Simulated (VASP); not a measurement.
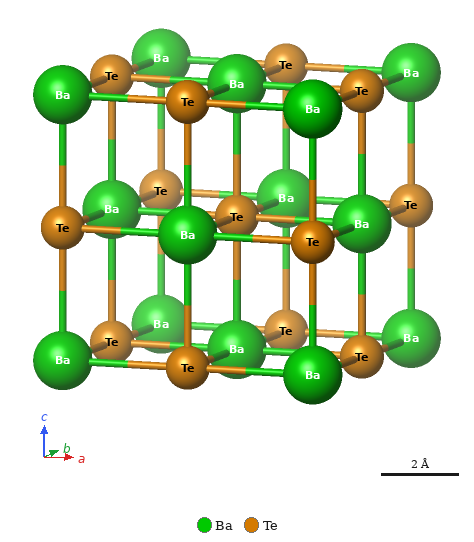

The structure as given in the input (ball-and-stick view of the cell 4 times as large as that of the calculation, set on its symmetry axes, seen slightly off an axis). An atom can appear more than once, as a periodic image. Near neighbours in the periodic cell (some may lie outside the picture): Ba has 6 Te at 3.53 Å; Te has 6 Ba at 3.53 Å.

# Band-structure calculation, with input and output: BaTe

System: BaTe (2 atoms in the cell).
Method: DFT, r2SCAN, plane waves, PAW (VASP 6.6.1).

The structure derives from an entry of the Crystallography Open Database. The geometry comes from this level: r2SCAN (a point of a series of strains).

OSZICAR:
```
N       E                     dE             d eps       ncg     rms          rms(c)
DAV:   1     0.311218760931E+02    0.31122E+02   -0.63910E+03   480   0.916E+02
DAV:   2    -0.543054729160E+02   -0.85427E+02   -0.78553E+02   634   0.162E+02
DAV:   3    -0.592708312440E+02   -0.49654E+01   -0.49221E+01   643   0.413E+01
DAV:   4    -0.594127033711E+02   -0.14187E+00   -0.14184E+00   634   0.673E+00
DAV:   5    -0.594154719669E+02   -0.27686E-02   -0.27684E-02   644   0.833E-01    0.394E+00
DAV:   6    -0.560384214930E+02    0.33771E+01   -0.11298E+00   648   0.619E+00    0.288E+00
DAV:   7    -0.560290747632E+02    0.93467E-02   -0.30350E-01   585   0.321E+00    0.102E+00
DAV:   8    -0.560262467807E+02    0.28280E-02   -0.25075E-02   508   0.103E+00    0.952E-01
DAV:   9    -0.560281413111E+02   -0.18945E-02   -0.47407E-03   571   0.468E-01    0.133E-01
DAV:  10    -0.560283234448E+02   -0.18213E-03   -0.58943E-04   557   0.162E-01    0.434E-02
DAV:  11    -0.560283921998E+02   -0.68755E-04   -0.11201E-04   536   0.842E-02    0.253E-02
DAV:  12    -0.560283931577E+02   -0.95795E-06   -0.22083E-06   682   0.115E-02    0.970E-03
DAV:  13    -0.560283933329E+02   -0.17514E-06   -0.52393E-07   585   0.464E-03    0.378E-03
DAV:  14    -0.560283933437E+02   -0.10815E-07   -0.25246E-08   373   0.117E-03
   1 F= -.56028393E+02 E0= -.56028393E+02  d E =-.112787E-27
       N       E                     dE             ncg
DAV:   1    -0.259300048962E+02   -0.28303E+04      210
DAV:   2    -0.650710057287E+03   -0.62478E+03      280
DAV:   3    -0.685713017724E+03   -0.35003E+02      289
DAV:   4    -0.686728980506E+03   -0.10160E+01      248
DAV:   5    -0.686746611557E+03   -0.17631E-01      289
DAV:   6    -0.686747228797E+03   -0.61724E-03      255
DAV:   7    -0.686747252724E+03   -0.23927E-04      280
DAV:   8    -0.686747253761E+03   -0.10375E-05      170
DAV:   9    -0.686747253807E+03   -0.45552E-07      205
```

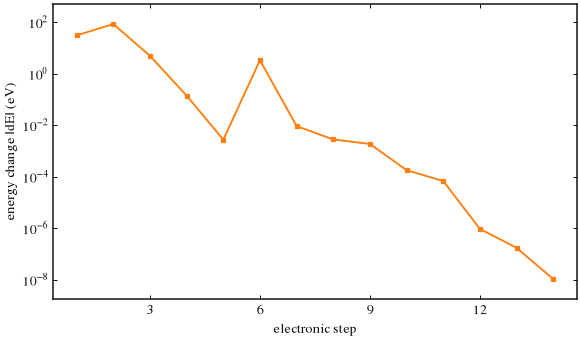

Convergence of the self-consistent field: energy change |dE| against the electronic step. It takes 14 electronic steps. The density is held fixed in the first few steps, and dE rises again when its update begins.

Parts of OUTCAR:
```
k-points           NKPTS =     16   k-points in BZ     NKDIM =     16   number of bands    NBANDS=     15

   NELECT =      16.0000    total number of electrons

   dimension x,y,z NGX =    40 NGY =   40 NGZ =   40
   dimension x,y,z NGXF=    80 NGYF=   80 NGZF=   80

  energy-cutoff  :      520.00
  volume of cell :       88.15
      direct lattice vectors                 reciprocal lattice vectors
     0.000000000  3.532379313  3.532379313    -0.141547653  0.141547653  0.141547653
     3.532379313  0.000000000  3.532379313     0.141547653 -0.141547653  0.141547653
     3.532379313  3.532379313  0.000000000     0.141547653  0.141547653 -0.141547653

 k-points in reciprocal lattice and weights: KPOINTS created by Atomic Simulation Env
   0.00000000  0.00000000  0.00000000       0.005
   0.16666667  0.00000000  0.00000000       0.037
   0.33333333  0.00000000  0.00000000       0.037
   0.50000000  0.00000000  0.00000000       0.019
   0.16666667  0.16666667  0.00000000       0.028
   0.33333333  0.16666667  0.00000000       0.111
   0.50000000  0.16666667  0.00000000       0.111
  -0.33333333  0.16666667  0.00000000       0.111
  -0.16666667  0.16666667  0.00000000       0.056
   0.33333333  0.33333333  0.00000000       0.028
   0.50000000  0.33333333  0.00000000       0.111
  -0.33333333  0.33333333  0.00000000       0.056
   0.50000000  0.50000000  0.00000000       0.014
   0.50000000  0.33333333  0.16666667       0.111
  -0.33333333  0.33333333  0.16666667       0.111
  -0.33333333  0.50000000  0.16666667       0.056

 E-fermi :   1.9673

 k-point     1 :       0.0000    0.0000    0.0000
  band No.  band energies     occupation
      1     -25.9912      2.00000
      2     -10.7130      2.00000
      3     -10.7130      2.00000
      4     -10.7130      2.00000
      5      -7.8600      2.00000
      6       1.8932      2.00000
      7       1.8932      2.00000
      8       1.8932      2.00000
      9       5.2509      0.00000
     10       5.2509      0.00000
     11       5.2509      0.00000
     12       5.3618      0.00000
     13       5.9098      0.00000
     14       5.9098      0.00000
     15       9.3838      0.00000

 k-point     2 :       0.1667    0.0000    0.0000
  band No.  band energies     occupation
      1     -25.9882      2.00000
      2     -10.8212      2.00000
      3     -10.7153      2.00000
      4     -10.7153      2.00000
      5      -7.6787      2.00000
      6       1.1531      2.00000
      7       1.5465      2.00000
      8       1.5465      2.00000
      9       5.3081      0.00000
     10       5.5906      0.00000
     11       5.5906      0.00000
     12       6.3737      0.00000
     13       6.6451      0.00000
     14       6.6451      0.00000
     15      10.2055      0.00000

 k-point     3 :       0.3333    0.0000    0.0000
  band No.  band energies     occupation
      1     -25.9822      2.00000
      2     -11.0106      2.00000
      3     -10.7200      2.00000
      4     -10.7200      2.00000
      5      -7.3315      2.00000
      6       0.1504      2.00000
      7       1.0331      2.00000
      8       1.0331      2.00000
      9       5.7282      0.00000
     10       6.4640      0.00000
     11       6.4640      0.00000
     12       7.6838      0.00000
     13       8.2811      0.00000
     14       8.2811      0.00000
     15      10.5131      0.00000

 k-point     4 :       0.5000    0.0000    0.0000
  band No.  band energies     occupation
      1     -25.9792      2.00000
      2     -11.0952      2.00000
      3     -10.7223      2.00000
      4     -10.7223      2.00000
      5      -7.1609      2.00000
      6      -0.2527      2.00000
      7       0.8265      2.00000
      8       0.8265      2.00000
      9       6.4969      0.00000
     10       7.0865      0.00000
     11       7.2403      0.00000
     12       7.2403      0.00000
     13       9.3039      0.00000
     14       9.3039      0.00000
     15       9.8021      0.00000

 k-point     5 :       0.1667    0.1667    0.0000
  band No.  band energies     occupation
      1     -25.9872      2.00000
      2     -10.8112      2.00000
      3     -10.7316      2.00000
      4     -10.7316      2.00000
      5      -7.6622      2.00000
      6       0.8358      2.00000
      7       1.7060      2.00000
      8       1.7060      2.00000
      9       4.7586      0.00000
     10       5.8419      0.00000
     11       6.0831      0.00000
     12       6.0831      0.00000
     13       6.0953      0.00000
     14       7.9222      0.00000
     15      10.4548      0.00000

 k-point     6 :       0.3333    0.1667    0.0000
  band No.  band energies     occupation
      1     -25.9822      2.00000
      2     -10.9350      2.00000
      3     -10.7434      2.00000
      4     -10.7391      2.00000
      5      -7.4617      2.00000
      6       0.3428      2.00000
      7       1.2279      2.00000
      8       1.3660      2.00000
      9       4.8426      0.00000
     10       6.5608      0.00000
     11       6.7055      0.00000
     12       7.0969      0.00000
     13       7.1556      0.00000
     14       9.2035      0.00000
     15      10.5267      0.00000

 k-point     7 :       0.5000    0.1667    0.0000
  band No.  band energies     occupation
      1     -25.9782      2.00000
      2     -11.0338      2.00000
      3     -10.7577      2.00000
      4     -10.7390      2.00000
      5      -7.2810      2.00000
      6       0.0445      2.00000
      7       0.8576      2.00000
      8       0.9782      2.00000
      9       5.6456      0.00000
     10       7.1174      0.00000
     11       7.3983      0.00000
     12       7.6272      0.00000
     13       8.4020      0.00000
     14       9.3193      0.00000
     15       9.6585      0.00000

 k-point     8 :      -0.3333    0.1667    0.0000
  band No.  band energies     occupation
      1     -25.9792      2.00000
      2     -11.0181      2.00000
      3     -10.7714      2.00000
      4     -10.7227      2.00000
      5      -7.2904      2.00000
      6       0.0430      2.00000
      7       0.8749      2.00000
      8       1.0464      2.00000
      9       6.0136      0.00000
     10       6.5733      0.00000
     11       6.9891      0.00000
     12       7.4109      0.00000
     13       8.0361      0.00000
     14       9.7801      0.00000
     15      10.4764      0.00000

 k-point     9 :      -0.1667    0.1667    0.0000
  band No.  band energies     occupation
      1     -25.9842      2.00000
      2     -10.9137      2.00000
      3     -10.7526      2.00000
      4     -10.7109      2.00000
      5      -7.4873      2.00000
      6       0.4990      2.00000
      7       1.1181      2.00000
      8       1.4640      2.00000
      9       5.5326      0.00000
     10       5.7902      0.00000
     11       6.1779      0.00000
     12       6.5826      0.00000
     13       7.8349      0.00000
     14       8.1633      0.00000
     15      10.7359      0.00000

 k-point    10 :       0.3333    0.3333    0.0000
  band No.  band energies     occupation
      1     -25.9792      2.00000
      2     -10.9005      2.00000
      3     -10.7692      2.00000
      4     -10.7692      2.00000
      5      -7.5595      2.00000
      6       0.4231      2.00000
      7       1.5311      2.00000
      8       1.5311      2.00000
      9       4.0848      0.00000
     10       6.5299      0.00000
     11       6.6272      0.00000
     12       7.6269      0.00000
     13       7.6269      0.00000
     14       9.3705      0.00000
     15      10.5510      0.00000

 k-point    11 :       0.5000    0.3333    0.0000
  band No.  band energies     occupation
      1     -25.9762      2.00000
      2     -10.9164      2.00000
      3     -10.8109      2.00000
      4     -10.7719      2.00000
      5      -7.5255      2.00000
      6       0.6087      2.00000
      7       1.1011      2.00000
      8       1.3145      2.00000
      9       4.4061      0.00000
     10       7.2628      0.00000
     11       7.5318      0.00000
     12       7.7293      0.00000
     13       7.8070      0.00000
     14       8.2383      0.00000
     15      10.0636      0.00000

 k-point    12 :      -0.3333    0.3333    0.0000
  band No.  band energies     occupation
      1     -25.9762      2.00000
      2     -10.9442      2.00000
      3     -10.8463      2.00000
      4     -10.7488      2.00000
      5      -7.3871      2.00000
      6       0.3728      2.00000
      7       0.9141      2.00000
      8       0.9994      2.00000
      9       5.5193      0.00000
     10       6.8987      0.00000
     11       7.1600      0.00000
     12       7.3374      0.00000
     13       8.6808      0.00000
     14       8.9932      0.00000
     15      10.3220      0.00000

 k-point    13 :       0.5000    0.5000    0.0000
  band No.  band energies     occupation
      1     -25.9753      2.00000
      2     -10.8998      2.00000
      3     -10.7882      2.00000
      4     -10.7882      2.00000
      5      -7.6513      2.00000
      6       0.7546      2.00000
      7       1.5052      2.00000
      8       1.5052      2.00000
      9       3.8247      0.00000
     10       6.7938      0.00000
     11       7.1250      0.00000
     12       7.9932      0.00000
     13       8.0615      0.00000
     14       8.0615      0.00000
     15      10.2422      0.00000

 k-point    14 :       0.5000    0.3333    0.1667
  band No.  band energies     occupation
      1     -25.9782      2.00000
      2     -10.9539      2.00000
      3     -10.7949      2.00000
      4     -10.7499      2.00000
      5      -7.4115      2.00000
      6       0.3063      2.00000
      7       0.9938      2.00000
      8       1.2183      2.00000
      9       5.0642      0.00000
     10       6.7606      0.00000
     11       7.2510      0.00000
     12       7.4160      0.00000
     13       7.9774      0.00000
     14       9.4033      0.00000
     15       9.8705      0.00000

 k-point    15 :      -0.3333    0.3333    0.1667
  band No.  band energies     occupation
      1     -25.9762      2.00000
      2     -10.9551      2.00000
      3     -10.8142      2.00000
      4     -10.7700      2.00000
      5      -7.3870      2.00000
      6       0.3775      2.00000
      7       0.9308      2.00000
      8       0.9737      2.00000
      9       5.8964      0.00000
     10       6.0170      0.00000
     11       7.7169      0.00000
     12       7.7374      0.00000
     13       7.8682      0.00000
     14       9.5927      0.00000
     15      10.5417      0.00000

 k-point    16 :      -0.3333    0.5000    0.1667
  band No.  band energies     occupation
      1     -25.9753      2.00000
      2     -10.8720      2.00000
      3     -10.8339      2.00000
      4     -10.8162      2.00000
      5      -7.5101      2.00000
      6       0.8366      2.00000
      7       0.8572      2.00000
      8       1.1598      2.00000
      9       4.8443      0.00000
     10       6.8626      0.00000
     11       7.1124      0.00000
     12       7.6908      0.00000
     13       8.0711      0.00000
     14       8.9077      0.00000
     15      10.4594      0.00000

  Total        0.1625315      0.1625315      0.1625315     -0.0000000      0.0000000     -0.0000000
  in kB        2.9540382      2.9540382      2.9540382     -0.0000000      0.0000000     -0.0000000
  external PRESSURE =       2.9540382 kB  Pullay stress =       0.0000000 kB

 POSITION                                       TOTAL-FORCE (eV/Angst)
 -----------------------------------------------------------------------------------
      0.00000      0.00000      0.00000         0.000000      0.000000      0.000000
      3.53238      3.53238      3.53238         0.000000     -0.000000      0.000000
 -----------------------------------------------------------------------------------
    total drift:                                0.000000     -0.000000     -0.000000

  FREE ENERGIE OF THE ION-ELECTRON SYSTEM (eV)
  ---------------------------------------------------
  free  energy   TOTEN  =       -56.0283933437 eV

  energy  without entropy=      -56.0283933437  energy(sigma->0) =      -56.02839334
```

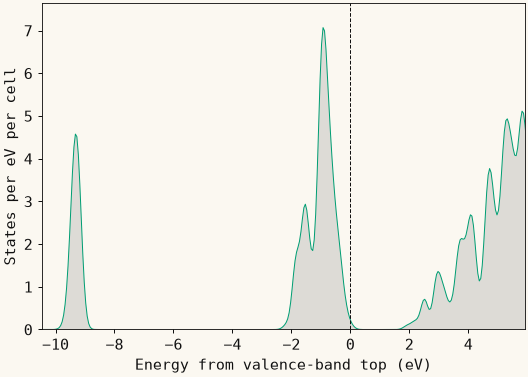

Density of states (the curve is built from the levels of the k mesh with Gaussians 0.3 eV wide, which also blur the band edges), with energies from the valence-band top. There is a gap of 1.93 eV on the k-point mesh. Small ripples come from the finite k-point mesh.

This output came from the following input.

INCAR:
```
ENCUT = 520.000000
SIGMA = 0.010000
EDIFF = 1.00e-07
ALGO = Normal
METAGGA = R2SCAN
PREC = Accurate
IBRION = -1
ISIF = 2
ISMEAR = 0
NBANDS = 15
NELM = 120
NSW = 0
LASPH = .TRUE.
LCHARG = .FALSE.
LWAVE = .FALSE.
LREAL = .FALSE.
```

KPOINTS:
```
KPOINTS created by Atomic Simulation Environment
0
Gamma
6 6 6
0 0 0
```

KPOINTS_OPT:
```
special points
7
Reciprocal
0.0000000000 0.0000000000 0.0000000000 1
0.5000000000 0.0000000000 0.5000000000 1
0.6250000000 0.2500000000 0.6250000000 1
0.3750000000 0.3750000000 0.7500000000 1
0.5000000000 0.5000000000 0.5000000000 1
0.5000000000 0.2500000000 0.7500000000 1
0.0000000000 0.5000000000 0.5000000000 1
```

POSCAR:
```
Ba Te
 1.0000000000000000
     0.0000000000000000    3.5323793129999999    3.5323793129999999
     3.5323793129999999    0.0000000000000000    3.5323793129999999
     3.5323793129999999    3.5323793129999999    0.0000000000000000
 Ba  Te
   1   1
Cartesian
  0.0000000000000000  0.0000000000000000  0.0000000000000000
  3.5323793129999999  3.5323793129999999  3.5323793129999999
```

Command:
```bash
mpirun -np 1 vasp_std
```

Results in brief:

```csv
quantity,value
outcome,converged
space group (tolerance 0.01 Å),Fm-3m (225)
electrons treated,16
free energy,−56.0284 eV
Fermi energy,1.967 eV
band gap,1.93 eV
pressure,0.30 GPa
largest force (length of the vector),under 0.001 eV/Å
hardware,"1 CPU thread, shared host"
wall time,82 s
peak memory,0.27 GiB
```

Notes:

Spin-orbit coupling is left out, which matters for Te.

Hardware used: one MPI rank of Intel Xeon Platinum 8488C. The machine was shared with other jobs.
